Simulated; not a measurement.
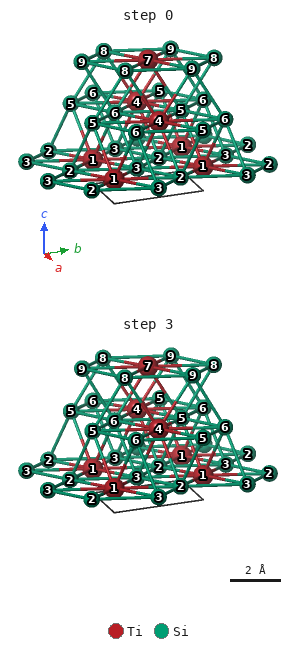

The structure of a slab of composition TiSi2 (cut from the Fddd phase) before (top) and after (bottom) a constrained relaxation, at one scale.

The picture is a ball-and-stick view of the cell of the calculation, outlined in the plane, without the vacuum, seen slightly off an axis.

Case: clean slab, lower half held. The slab is the (0 0 1) face of TiSi2. 3 atoms are held fixed.

The calculation used an electronic-structure code, DFT PBE+D3(BJ), scalar-relativistic, plane waves, PAW. Set-up: plane-wave cutoff 420 eV; k-point mesh 7 × 7 × 1; occupations gaussian; smearing width 0.1 eV; no spin polarisation; dipole correction; atoms relaxed in a fixed cell; force threshold 0.03 eV/Å; at most 70 steps.

Question: What changed between the two?

Answer: The energy falls by 54.6 meV per cell of the calculation in 3 geometry steps. The largest force component left free by the constraints goes from 0.48 to 0.014 eV/Å. The atom that moves furthest is Ti7 (0.10 Å along the normal (+c)). By element the largest moves are Ti 0.10 Å, Si 0.09 Å. The cell doesn't change. Near-neighbour distances that change, for instance: Si5–Ti7 2.524 → 2.576 Å, Si8–Si9 2.754 → 2.803 Å, Si2–Ti4 2.524 → 2.571 Å, Si5–Si6 2.657 → 2.612 Å.

Timing: a run of the PBE+D3(BJ) relaxation behind this (9 atoms in its input) needed 7 min on one thread of Intel Xeon at 2.5 GHz (Skylake/Cascade Lake), with a peak memory of 0.7 GiB. The command was `dft run input.yaml --threads 1 --pin off --max-ram 2560MiB --backend cpu --events-out ev --progress --plain --runs-dir out`. The host was shared, and the program was a development build.
